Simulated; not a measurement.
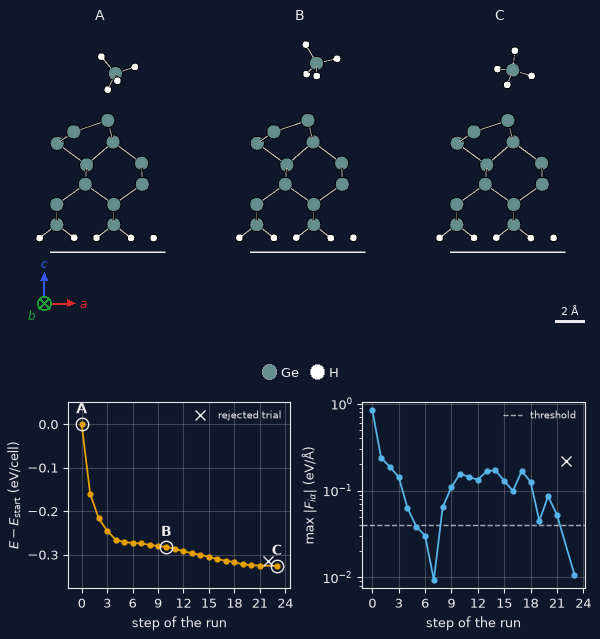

Frames of a constrained relaxation of a slab of composition Ge$_{25}$H$_{12}$ (cut from the Fd-3m phase), marked on the history of the run. A ball-and-stick model of the cell of the calculation, outlined in the plane, without the vacuum (origin shifted), seen along the b axis.

Case: 1 GeH4 a cell, flat, over a top Ge site. The slab is the (1 0 0) face of Ge with GeH4 on it. 12 atoms are held fixed.

These are results of DFT PBE+D3(BJ), scalar-relativistic, plane waves, PAW, not measurements.

Input
```yaml
crystal:
  lattice:
    - [8.0601468097, 0.0, 0.0]
    - [0.0, 8.0601468097, 0.0]
    - [0.0, 0.0, 28.593876495]
  atoms:
    - { symbol: Ge, position: [0.5, 0.25, 0.3106730182] }
    - { symbol: Ge, position: [0.5, 0.75, 0.3106730182] }
    - { symbol: Ge, position: [0.0, 0.25, 0.3106730182] }
    - { symbol: Ge, position: [0.0, 0.75, 0.3106730182] }
    - { symbol: Ge, position: [0.5, 0.5, 0.3605034816] }
    - { symbol: Ge, position: [0.5, 0.0, 0.3605034816] }
    - { symbol: Ge, position: [0.0, 0.5, 0.3605034816] }
    - { symbol: Ge, position: [0.0, 0.0, 0.3605034816] }
    - { symbol: Ge, position: [0.75, 0.5, 0.410333945] }
    - { symbol: Ge, position: [0.75, 0.0, 0.410333945] }
    - { symbol: Ge, position: [0.25, 0.5, 0.410333945] }
    - { symbol: Ge, position: [0.25, 0.0, 0.410333945] }
    - { symbol: Ge, position: [0.7625359791, 0.75, 0.4581870047] }
    - { symbol: Ge, position: [0.7625359791, 0.25, 0.4581870047] }
    - { symbol: Ge, position: [0.2437458584, 0.75, 0.462353022] }
    - { symbol: Ge, position: [0.2437458584, 0.25, 0.462353022] }
    - { symbol: Ge, position: [-0.0062783416, 0.75, 0.5149422513] }
    - { symbol: Ge, position: [-0.0062783416, 0.25, 0.5149422513] }
    - { symbol: Ge, position: [0.5042440417, 0.75, 0.5114761449] }
    - { symbol: Ge, position: [0.5042440417, 0.25, 0.5114761449] }
    - { symbol: Ge, position: [0.9475805379, 0.0, 0.5683529384] }
    - { symbol: Ge, position: [0.9475805379, 0.5, 0.5683529384] }
    - { symbol: Ge, position: [0.6490232294, 0.0, 0.5401591468] }
    - { symbol: Ge, position: [0.6490232294, 0.5, 0.5401591468] }
    - { symbol: H, position: [0.349850128, 0.25, 0.2774633282] }
    - { symbol: H, position: [0.349850128, 0.75, 0.2774633282] }
    - { symbol: H, position: [0.8486552847, 0.25, 0.2779474914] }
    - { symbol: H, position: [0.8486552847, 0.75, 0.2779474914] }
    - { symbol: H, position: [0.6523907842, 0.25, 0.278325362] }
    - { symbol: H, position: [0.6523907842, 0.75, 0.278325362] }
    - { symbol: H, position: [0.1511611617, 0.25, 0.2778244784] }
    - { symbol: H, position: [0.1511611617, 0.75, 0.2778244784] }
    - { symbol: Ge, position: [1.0142379075, -0.1114716496, 0.6842239012] }
    - { symbol: H, position: [1.0318345388, -0.2921968912, 0.6663634338] }
    - { symbol: H, position: [1.1860079115, -0.0465727626, 0.7003462343] }
    - { symbol: H, position: [0.8915282403, -0.1071045445, 0.7259496183] }
    - { symbol: H, position: [0.9475805379, 0.0, 0.6442433131] }
basis:
  ecutwfc: 420
kpoints:
  mp_grid: { grid: [3, 3, 1] }
hamiltonian:
  xc: pbe
  dispersion: d3bj
scf:
  occupations: { method: gaussian, width: 0.1 }
output:
  forces: true
  eigenvalues: true
  write_density: true
  write_potential: true
  elf: true
  volumetric_format: npy
relax:
  adjacent_minimum: "off"
  f_tol: 0.04
  max_steps: 100
  constraints: [{ sites: [0, 1, 2, 3, 4, 5, 6, 7, 8, 9, 10, 11] }]
efield:
  axis: 3
  dipole_correction: true
  ramp_width: 0.04
```

Launched with:
```bash
dft run input.yaml --threads 8 --pin off --max-ram 20480MiB --backend cpu --events-out ev --progress --plain --runs-dir out
```

Describe the path.

Answer. Over 22 accepted moves (23 points after the start) the energy falls by 0.325 eV per cell of the calculation. The largest force component left free by the constraints goes from 0.84 to 0.011 eV/Å. The line search rejected the trial step at point 22 of the run, counted from 0. The forces were under the threshold at step 5 (counted from 0), but the run went on from there. H37 moves most: 1.65 Å at 28° to the normal (+c side). By element the largest moves are H 1.65 Å, Ge 0.54 Å. The lattice vectors keep their values. Among the contacts that change: Ge33–H34 1.550 → 1.538 Å, Ge13–Ge19 2.580 → 2.586 Å. Cost: 7.4 min on 8 threads of Intel(R) Xeon(R) 6975P-C (Granite Rapids) (shared host), peak memory 7.7 GiB. From step 0 to 10: H36 moves most (1.31 Å), energy −0.282 eV per cell of the calculation. From step 10 to 23: H35 moves most (1.34 Å), energy −43.2 meV per cell of the calculation.

| step | E − E(0), meV/atom | largest force component, eV/Å | note |
| --- | --- | --- | --- |
| 0 | 0.00 | 0.8432 |  |
| 1 | -4.32 | 0.2376 |  |
| 2 | -5.84 | 0.1869 |  |
| 3 | -6.61 | 0.1436 |  |
| 4 | -7.16 | 0.0629 |  |
| 5 | -7.31 | 0.0384 |  |
| 6 | -7.37 | 0.0304 |  |
| 7 | -7.40 | 0.0093 |  |
| 8 | -7.49 | 0.0640 |  |
| 9 | -7.57 | 0.1096 |  |
| 10 | -7.63 | 0.1570 |  |
| 11 | -7.73 | 0.1427 |  |
| 12 | -7.89 | 0.1337 |  |
| 13 | -8.01 | 0.1659 |  |
| 14 | -8.12 | 0.1715 |  |
| 15 | -8.23 | 0.1298 |  |
| 16 | -8.39 | 0.0987 |  |
| 17 | -8.48 | 0.1681 |  |
| 18 | -8.57 | 0.1264 |  |
| 19 | -8.71 | 0.0448 |  |
| 20 | -8.75 | 0.0859 |  |
| 21 | -8.78 | 0.0529 |  |
| 22 | -8.51 | 0.2206 | rejected |
| 23 | -8.79 | 0.0107 |  |

Limits of the set-up: the periodic images lie only 8.1 Å apart, so the values are limited by the cell's size.
